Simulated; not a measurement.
## Single-point calculation of SiO$_{2}$

The run: single-point calculation of SiO$_{2}$ (P1, 9 atoms in the cell). Method and program: DFT PBE, scalar-relativistic, plane waves, PAW, no spin polarisation.

The structure derives from an entry of the Crystallography Open Database. It belongs to a series of runs on one base structure; here: all atoms moved at random (sigma 0.06 A a component), cell strained at random (sigma 0.03). Figures and captions count atoms from 1; the log counts them from 0 in places.

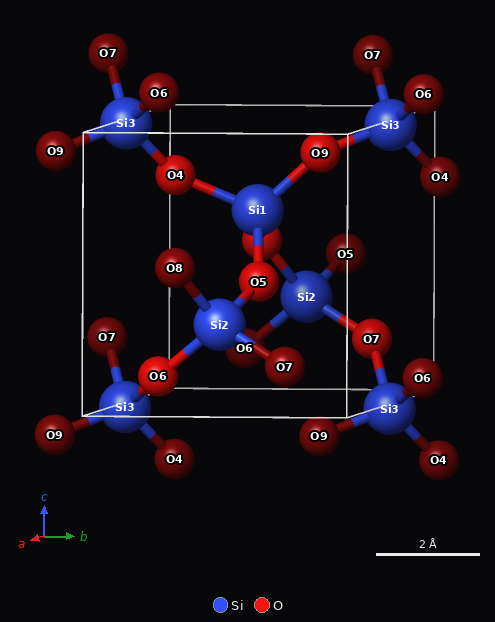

Fig. 1: The structure as given in the input (ball-and-stick view of the cell of the calculation, set on other vectors, seen slightly off an axis; neighbours outside the cell are drawn fainter; atoms are numbered from 1 in the order of the input). An atom can appear more than once, as a periodic image. Near neighbours in the periodic cell (some may lie outside the picture): Si has 4 O at 1.54 to 1.74 Å; O has 2 Si at 1.54 to 1.74 Å.

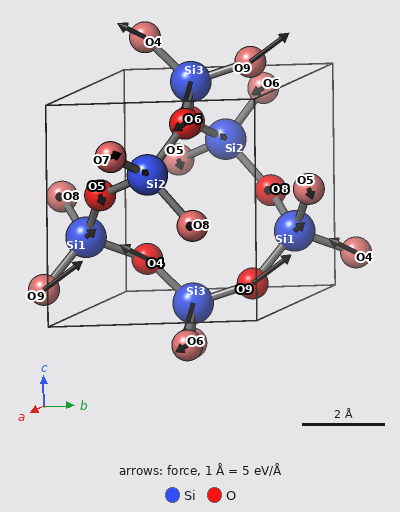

Fig. 2: Forces on the atoms as black arrows (ball-and-stick view of the cell of the calculation, seen slightly off an axis; neighbours outside the cell are drawn fainter; atoms are numbered from 1 in the order of the input). The largest act on O9 (6.00 eV/Å); Si3 (5.44 eV/Å); O4 (3.96 eV/Å). The geometry is not a stationary point of this energy.

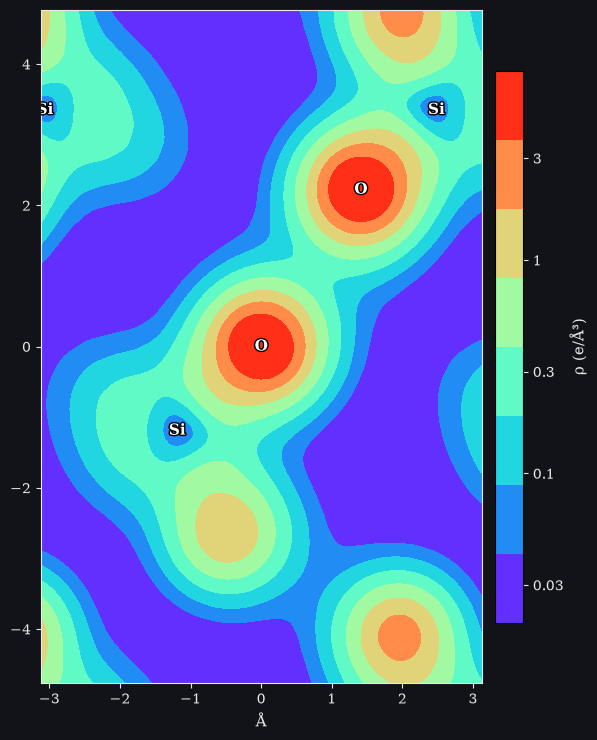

Fig. 3: Valence charge density (pseudo) on the (110) plane of the conventional cell. Si–O (1.56 Å): the density is about 1.4 e/Å³ at the midpoint. Si–O (1.68 Å): ρ is about 1.1 e/Å³ halfway. Si–O (1.68 Å): ρ at the midpoint is about 1.1 e/Å³. Away from the nuclei the density in this plane falls to 0.006 e/Å³ at its lowest. The fields are those of the smooth PAW valence density.

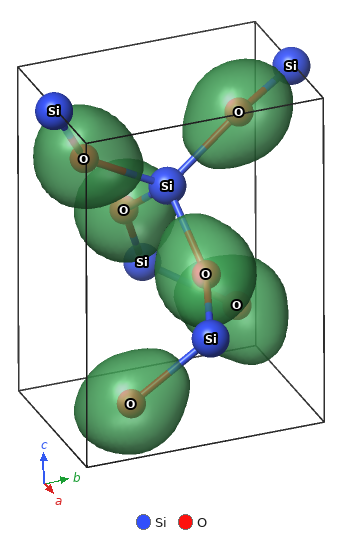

Fig. 4: Isosurface of the valence charge density (pseudo) at 0.6 e/Å³ (green), seen slightly off an axis. Sticks mark near contacts. The outline is the cell set on symmetry axes. At this value the density breaks into separate islands; it holds about 70 % of the electrons treated as valence. On the grid the lowest density along these lines, outside the cores, is 1.2 e/Å³ (Si–O, 1.54 Å), 0.91 e/Å³ (Si–O, 1.67 Å) and 0.8 e/Å³ (Si–O, 1.71 Å).

The input that produced these results follows, with the program's output.

## Input file
```yaml
crystal:
  lattice:
    - [5.3101496836, -0.0572021116, 0.0740673378]
    - [-2.7046133236, 4.4449188947, -0.0452491835]
    - [0.0812794053, -0.0104101725, 5.5429887283]
  atoms:
    - { symbol: Si, position: [0.4815164726, -0.0091923903, 0.3217277219] }
    - { symbol: Si, position: [1.006759523, 0.4860502239, 0.6735181163] }
    - { symbol: Si, position: [0.5183347417, 0.5144489454, 0.0147397213] }
    - { symbol: O, position: [0.4184661456, 0.2595407695, 0.2064269072] }
    - { symbol: O, position: [0.737418872, 0.1570034396, 0.5476583768] }
    - { symbol: O, position: [0.8392624193, 0.6053434199, 0.8738484926] }
    - { symbol: O, position: [0.2516622858, 0.4031453537, 0.7957366243] }
    - { symbol: O, position: [0.1570318965, 0.7562635158, 0.4597303063] }
    - { symbol: O, position: [0.5895476435, 0.8273967224, 0.1066137332] }
basis:
  ecutwfc: 420
kpoints:
  mp_grid: { grid: [6, 6, 4] }
hamiltonian:
  xc: pbe
scf:
  occupations: { method: gaussian, width: 0.05 }
output:
  forces: true
  stress: true
  eigenvalues: true
  write_density: true
  write_potential: true
  elf: true
  volumetric_format: npy
```

Run as:
```bash
dft run input.yaml --threads 2 --pin off --max-ram 5120MiB --backend cpu --events-out ev --progress --plain --runs-dir out
```

## What the program printed
```
Engine: dft, x86_64-unknown-linux-gnu
Pseudopotentials: kind: paw
Pseudopotential: Si, paw, valence charge 4, recommended cutoff 420 eV (normal), Si.paw
Pseudopotential: O, paw, valence charge 6, recommended cutoff 420 eV (normal), O.paw
Functional definition: PBE
  parameter kappa = 0.804
  parameter beta = 0.06672455060314922
  exchange = pbe_x(kappa = kappa, mu = beta*pi^2/3)
  correlation = pbe_c(beta = beta)
Crystal: 9 atoms, lattice volume = 129.948 Å³
Basis set: ecut = 420 eV, 2559 PW (Γ), exchange–correlation on 72×72×80 points (8 copies of the dense FFT grid, shifted against one another)
Bands: 33, of which v1, the nominal top of the filled ones, is band 24 counted from 1 (23 counted from 0)
Symmetry: 1 space group operations
Space group: P1 (ITA 1), of the structure as read, at distance tolerance 5.1e-5 Å
k-points: 76 of 144 (time reversal used)
Non-local potential: Si, projectors of the file, l = 0: 2, l = 1: 2, l = 2: 2
Non-local potential: O, projectors of the file, l = 0: 2, l = 1: 2, l = 2: 1
PAW form: soft (Blöchl's): semilocal exchange-correlation on the pseudo side does not see the compensation charge
PAW one-centre angular grid: Si, 110 points (default); XC on 64 Gauss nodes
PAW one-centre angular grid: O, 110 points (default); XC on 64 Gauss nodes
Initial density: superposition of atomic densities (neutral atoms: chi_scale 0, normalization atom), corrected by the library's trained network
Initial wavefunctions: pseudopotential atomic-orbital guess
Functional: x = pbe(κ = 0.804, μ = 0.2195149727645171), c = pbe(β = 0.06672455060314922)
SCF iter   1: F=—  HF=-5320.776880 eV  |F-HF|=—  |Δ(HF+E_count)|=         —  Δρ=1.80e-3  dr2=2.58e-3  ethr=1.77e-3  ⟨swp⟩=6.4  Hψ=13439  notcnv=0  defer=97
preconditioner: auto → Resta (q_TF=auto, 2.311 Å⁻¹)  ε∞=3.1  [insulator: Δε(μ)=4.538 eV  Ē_g=15.545 eV  σ=0.050 eV  W_gap=1.00  n_scr=22 (ndim 8)  ℏωp=22.6 eV  f_vac=0.161  D(μ)=0.00/eV (n_scr^D=0)  ε∞_Penn≈3.1]
SCF iter   2: F=—  HF=-5320.779074 eV  |F-HF|=—  |Δ(HF+E_count)|=   2.19e-3  Δρ=7.26e-4  dr2=2.94e-4  ethr=5.39e-6  ⟨swp⟩=2.3  Hψ=4946  notcnv=0  defer=173
SCF iter   3: F=—  HF=-5320.779591 eV  |F-HF|=—  |Δ(HF+E_count)|=   5.16e-4  Δρ=3.34e-4  dr2=8.51e-5  ethr=6.12e-7  ⟨swp⟩=2.4  Hψ=3785  notcnv=0  defer=173
SCF iter   4: F=—  HF=-5320.779752 eV  |F-HF|=—  |Δ(HF+E_count)|=   1.61e-4  Δρ=7.10e-5  dr2=5.82e-6  ethr=1.77e-7  ⟨swp⟩=2.0  Hψ=3629  notcnv=0  defer=173
SCF iter   5: F=—  HF=-5320.779756 eV  |F-HF|=—  |Δ(HF+E_count)|=   3.77e-6  Δρ=3.35e-5  dr2=1.30e-6  ethr=1.21e-8  ⟨swp⟩=2.0  Hψ=4085  notcnv=0  defer=173
SCF iter   6: F=—  HF=-5320.779757 eV  |F-HF|=—  |Δ(HF+E_count)|=   9.14e-7  Δρ=1.03e-5  dr2=1.43e-7  ethr=2.70e-9  ⟨swp⟩=2.0  Hψ=3820  notcnv=0  defer=173
SCF iter   7: F=-5320.779757 eV  HF=-5320.779757 eV  |F-HF|=7.10e-9  |Δ(HF+E_count)|=   1.57e-7  Δρ=3.57e-6  dr2=1.63e-8  ethr=2.08e-10  ⟨swp⟩=16.1  Hψ=19694  notcnv=0
SCF 1 converged in 7 iterations: F = -5320.779757 eV  dr2 = 1.63e-8
  greatest PAW one-centre occupation: 0.864 electrons in one spin orbital (limit 2), on the O atom at site 8 (counted from 0), in its partial waves of l = 0
SCF converged after 7 iterations
Free energy (F): -5320.779757 eV
Harris-Foulkes:  -5320.779757 eV  (|F-HF|=7.10e-9)
Internal energy: -5320.779757 eV  (E = F + TS)
E sigma→0 (E₀):  -5320.779757 eV
Fermi energy:    3.841319 eV
--- Per-component energies (eV) ---
  E_band       = -248.549020
  E_kinetic    = 1187.652540
  E_local      = -3087.727400  (includes V_loc(G=0)·N_el)
  E_nonlocal   = 355.529641
  E_hartree    = 1113.135703
  E_xc         = -607.486082
  E_vxc        = -704.394065  (∫ρ·V_xc dr)
  E_paw        = -2490.160443  (= ΣΔE_a)
  E_vpaw       = -225.897400  (= ΣTr[D̂ρ^β])
  E_aug_tail   = 0.015104  (compensation charges beyond the density's cutoff)
  E_ewald      = -1791.738821
  E_smearing   = -0.000000  (= −TS)
  E_closure    = 0.000000  (closes the sum)
  Σ components = -5320.779757   (vs F -5320.779757, Δ=0.00e0)
--- Forces (eV/Å), atoms counted from 1 ---
  atom   1  Si    -0.16891387     1.33169101     1.15678450
  atom   2  Si    -0.10745395    -0.77219307     0.63269067
  atom   3  Si     0.71202524    -1.27682604    -5.23864340
  atom   4  O      1.78757949    -2.98921773     1.88910716
  atom   5  O     -0.48737351     0.29307105    -1.45196408
  atom   6  O      1.05179433    -1.22971708    -0.77324534
  atom   7  O     -1.26377106     1.02408550     0.28634102
  atom   8  O      1.26364682    -0.47280576     0.10187904
  atom   9  O     -2.78754894     4.09190044     3.39702780
  max |Σ_I F_I| component: 2.26e-5 eV/Å
--- Stress (GPa, compression-positive) ---
      -19.011643      -0.315225      -3.390242
       -0.315221      -3.583267      -1.325788
       -3.390243      -1.325785     -11.606543
  P = ⅓ Tr σ = -11.4005 GPa (-114.005 kbar)
--- Band table (eV; the first three rows and the last of 76) ---
  k-point 0: bands = ["-17.6729", "-16.4635", "-16.2252", "-15.6636", "-15.3512", "-14.9960", "-6.9275", "-6.2694", "-4.1833", "-3.5035", "-3.4440", "-3.2203", "-1.4863", "-1.3633", "-0.8979", "-0.8232", "-0.1892", "0.0042", "0.1731", "0.4087", "0.7235", "0.8970", "1.1507", "1.3382", "6.1202", "9.2975", "9.6847", "9.8997", "10.3598", "10.9566", "11.6354", "12.3757", "12.6957"]
  k-point 1: bands = ["-17.6163", "-16.6100", "-16.2553", "-15.5729", "-15.3079", "-14.9909", "-7.4330", "-5.5220", "-4.2413", "-3.7377", "-3.6233", "-2.9353", "-1.5007", "-1.2843", "-0.8375", "-0.6939", "-0.2706", "-0.1770", "-0.0321", "0.2772", "0.5603", "0.9959", "1.2800", "1.4652", "6.6780", "9.0178", "9.6291", "9.8437", "10.5640", "11.2264", "11.4199", "12.2465", "12.5151"]
  k-point 2: bands = ["-17.5457", "-16.7609", "-16.2650", "-15.5259", "-15.2526", "-14.9839", "-7.7061", "-4.7923", "-4.3554", "-4.0594", "-3.7748", "-2.7374", "-1.4771", "-1.1849", "-0.8055", "-0.6157", "-0.4088", "-0.3239", "-0.2150", "0.2016", "0.4566", "1.1228", "1.3785", "1.4982", "7.7975", "8.0327", "9.6078", "10.0303", "10.6830", "11.0837", "11.7907", "11.9492", "12.2096"]
  k-point 75: bands = ["-17.2503", "-16.9547", "-16.3177", "-15.4968", "-15.3461", "-15.1149", "-6.6580", "-5.7981", "-4.8812", "-3.5138", "-3.2141", "-3.0617", "-1.7119", "-1.6481", "-0.9726", "-0.5678", "-0.4012", "-0.1085", "0.1818", "0.5871", "0.6401", "0.9296", "1.0198", "1.3632", "8.0253", "9.5580", "9.7955", "10.1302", "10.5290", "10.6178", "11.0312", "11.6533", "11.7532"]
```

## Results in brief

```csv
quantity,value
outcome,converged
space group (tolerance 0.01 Å),P1 (1)
electrons treated,48
free energy,−5320.7798 eV
Fermi energy,3.841 eV
gap on the k-point mesh,4.56 eV
pressure,−11.40 GPa
largest force (length of the vector),6.004 eV/Å
hardware,"2 threads of Intel Xeon (Granite Rapids), 32 GiB of memory available, shared host"
wall time,9.6 s (CPU time 19 s)
peak memory,0.55 GiB
```
